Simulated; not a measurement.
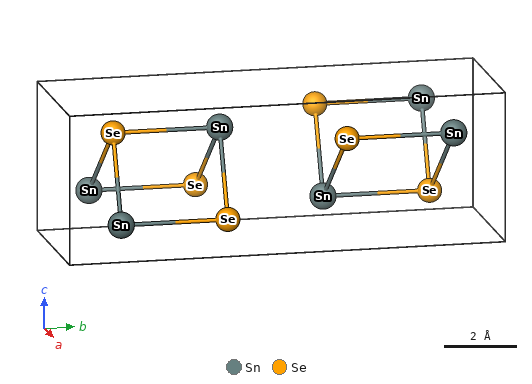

This ball-and-stick model is shown slightly off an axis. Lines trace the edges of the conventional unit cell.

Edges and angles: a = 4.16 Å, b = 12.54 Å, c = 4.31 Å, α = 90.00°, β = 90.00°, γ = 90.00°.

The bonds drawn are Se–Sn up to 3.37 Å (cut-off distances).

Question: Determine the stoichiometry.

Answer: SnSe. The cell holds 4 Sn, 4 Se, counting shared atoms by their share.

Question: Which of the Bravais lattices applies?

Answer: Base-centred orthorhombic.

Question: Space group?

Answer: Cmcm (No. 63), with Sn on 4c and Se on 4c.

Question: What is the topology of the bonding, in broad terms?

Answer: The contacts within bonding distance build SnSe layers parallel to (010).

It goes back to a measured structure from the Crystallography Open Database. The cell was then strained or its atoms displaced on purpose. It was run through an electronic-structure code as a DFT input.

At this level of theory the cell isn't at rest (stretched, at -4 GPa), so its distances can differ from those at equilibrium, the more so the softer the solid.

The PBEsol single point behind this (4 atoms in its input) took 27 s of wall time on one thread (processor not recorded). The program was a development build.
